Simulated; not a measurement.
Cell and atoms:

```
Ga P
1.0
     6.72826    0.00000    0.00000
     0.00000    3.88456    0.00000
    -2.24275    0.00000    6.43505
Ga P
4 4
Direct
  0.66902 0.25000 0.29553
  0.20215 0.75000 0.31798
  0.79785 0.25000 0.68202
  0.33098 0.75000 0.70447
  0.29681 0.25000 0.15836
  0.81820 0.75000 0.18667
  0.18180 0.25000 0.81333
  0.70319 0.75000 0.84164
```

### Characterise the structure given above.

Its composition is GaP. Space group P2_1/m (No. 11), lattice primitive monoclinic. Cell content 4 Ga, 4 P; Z = 4. Ga is linked to three P and one Ga in a distorted tetrahedral arrangement (2.37 to 2.44 Å to P, 2.49 Å to Ga). Around each P lie three Ga and one P in a distorted tetrahedral arrangement (2.37 to 2.44 Å to Ga, 2.22 Å to P). The bonds build a three-dimensional framework.

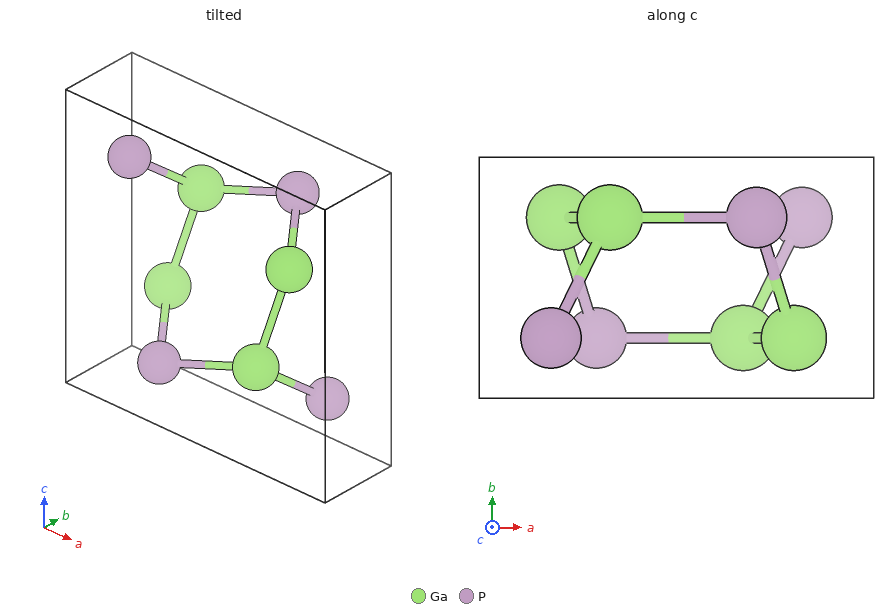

The structure above is drawn in ball-and-stick style and viewed slightly off an axis and along the c axis. The parallelepiped is the conventional unit cell.

It goes back to a structure listed in the Materials Project. The cell was then strained or its atoms displaced on purpose. A calculation with the program used it as input.

Run time: the PBE single point behind this (8 atoms in its input) took 21 s (wall time) on 2 threads of Intel Xeon Platinum 8259CL (Skylake/Cascade Lake), with a peak memory of 0.65 GiB. The host was shared, so the time is rough. The program was a development build.
